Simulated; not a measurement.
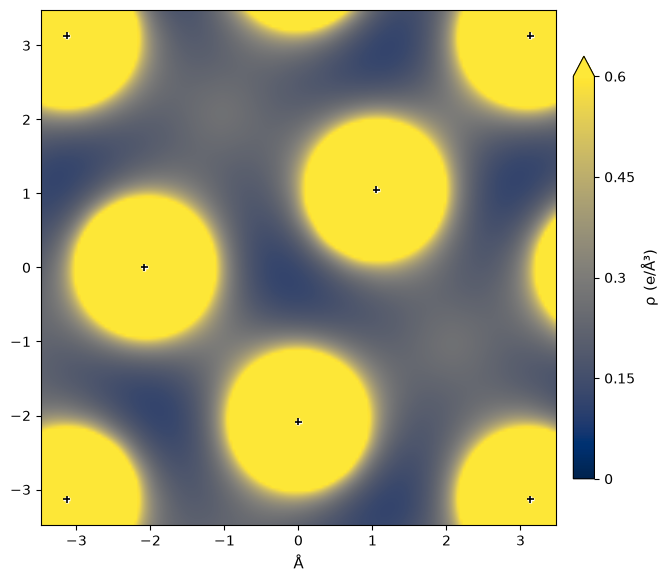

The valence electron density on a plane through atoms (crosses mark nuclei in the plane).

These are results of an electronic-structure code, DFT PBEsol, scalar-relativistic, plane waves, PAW, not measurements.

Candidates:
A. SiNi, a = 4.47 Å, b = 4.47 Å, c = 4.47 Å, α = 90.00°, β = 90.00°, γ = 90.00°. Space group P2₁3; computed without spin polarisation.
B. PdAu, a = 2.82 Å, b = 3.96 Å, c = 11.30 Å, α = 90.00°, β = 90.00°, γ = 90.00°. Space group Pmmn.
C. CoSn$_{2}$, a = 6.26 Å, b = 6.26 Å, c = 5.38 Å, α = 90.00°, β = 90.00°, γ = 90.00°. Space group I4/mcm; computed without spin polarisation.

> Which system is this?

Candidate C: CoSn$_{2}$ on the (001) plane of the conventional cell, which holds Sn. Sn–Sn (2.94 Å): ρ is about 0.3 e/Å³ halfway.

Cost: 3 timed runs behind this (inputs of 6 to 8 atoms) needed 21 s to 8.2 min of wall time each, on 1 to 2 threads of AMD EPYC 7R43 (Zen 3) or Intel Xeon 6975P-C (Granite Rapids). The hosts were shared, and the program was a development build.
